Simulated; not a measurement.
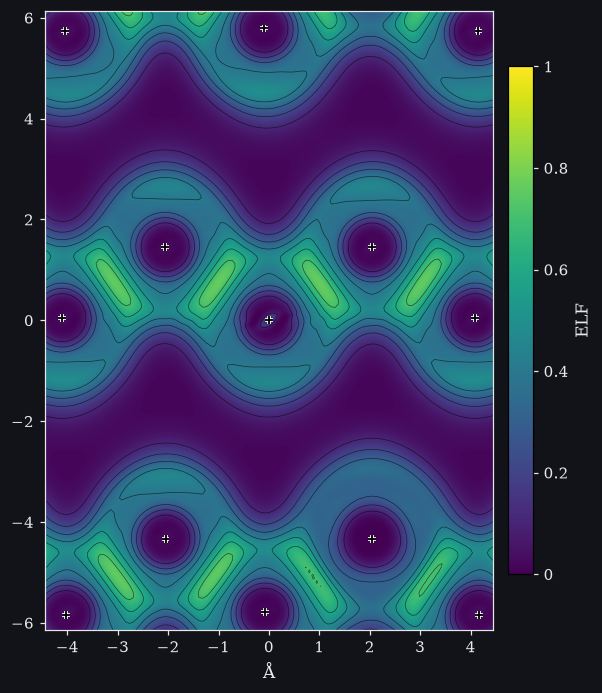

The ELF on a plane through atoms (crosses mark nuclei in the plane).

These are results of DFT PBEsol, scalar-relativistic, plane waves, PAW, not measurements.

Candidates:
A. SnGe$_{7}$, a = 8.20 Å, b = 8.20 Å, c = 8.18 Å, α = 60.06°, β = 60.06°, γ = 60.00°. Space group Amm2; a generated structure, not necessarily the stable one.
B. SrAs$_{2}$Ru$_{2}$, a = 4.17 Å, b = 4.17 Å, c = 10.95 Å, α = 90.00°, β = 90.00°, γ = 90.00°. Space group I4/mmm; a structure from a database of computed crystals, not necessarily the ambient phase; computed without spin polarisation.

> Which candidate gave the map?

Candidate A: SnGe$_{7}$ on the (011̄) plane of the calculation cell, which holds Ge and Sn. Ge–Ge (2.47 Å): the ELF peaks at about 0.75 between the atoms. Sn–Ge (2.60 Å): the ELF peaks at about 0.70 between the atoms.

Cost: of two timed runs behind this (inputs of 5 to 16 atoms), the shorter took 77 s of wall time and the longer 6.3 min, on 2 to 4 threads of AMD EPYC (Zen 3) or Intel Xeon Platinum 8259CL (Skylake/Cascade Lake). The hosts were shared, and the program was a development build.
